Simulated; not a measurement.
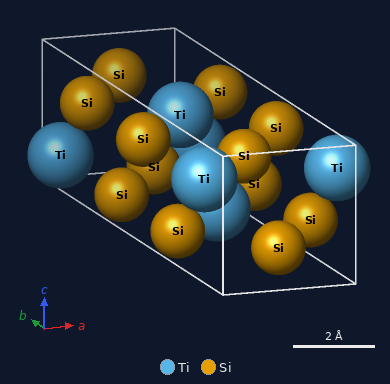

Spheres-only representation of a periodic structure, projected slightly off an axis. The parallelepiped is the conventional unit cell. Cell: a = 3.52 Å, b = 13.35 Å, c = 3.56 Å, α = 90.00°, β = 90.00°, γ = 90.00°.

Provenance: a structure listed in the Materials Project. Earlier steps of the study may have refined or changed the cell and positions. The program was used for an electronic-structure calculation on it.

> Explain the picture.

Its composition is TiSi2. The atoms follow space group Cmcm (No. 63); the Bravais lattice is base-centred orthorhombic. With Z = 4, the cell contains 4 Ti, 8 Si. Each Ti atom is coordinated by ten Si at about 2.6 to 2.8 Å. Si takes two kinds of site: 4c with six Ti and two Si (about 2.6 to 2.8 Å to Ti, 2.4 Å to Si); 4c with four Ti and four Si (about 2.6 Å to Ti, 2.5 Å to Si). Some metal-metal contacts may not be counted.

The calculation used DFT PBEsol, scalar-relativistic, plane waves, PAW, with a kinetic-energy cutoff of 420 eV, k-points about 0.18 Å⁻¹ apart, Gaussian smearing of 0.1 eV, no spin polarisation.

> What is the electronic character?

No gap: in this calculation bands cross the Fermi level.

> What net charge does each kind of atom have (Bader)?

Ti +1.09 e; Si -0.68 to -0.41 e.

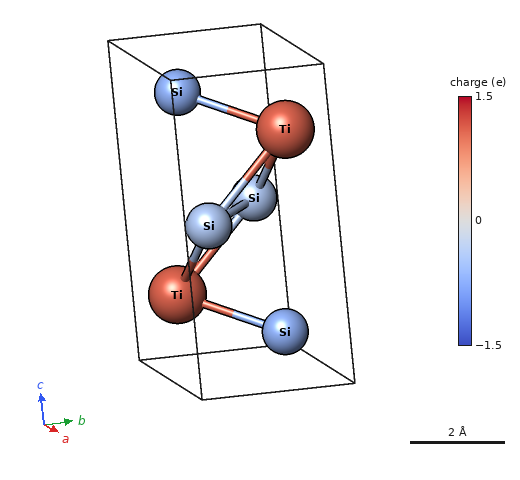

The atoms coloured by those charges. The run's cell of 6 atoms is drawn in a reduced setting, so axes and origin can differ from the first picture.

> Is the structure in equilibrium?

Yes. All forces vanish to within 0.01 eV/Å. The pressure is 0.0 GPa, close to zero.

Timing: the PBEsol single point behind this (6 atoms in its input) took 4.1 min on one thread of Intel Xeon Platinum 8259CL (Skylake/Cascade Lake), with a peak memory of 1.1 GiB. Launch command: `dft run input.yaml --threads 1 --pin off --max-ram 2560MiB --backend cpu --events-out ev --progress --plain --runs-dir out`. The host was shared, so the time is rough. The program was a development build.
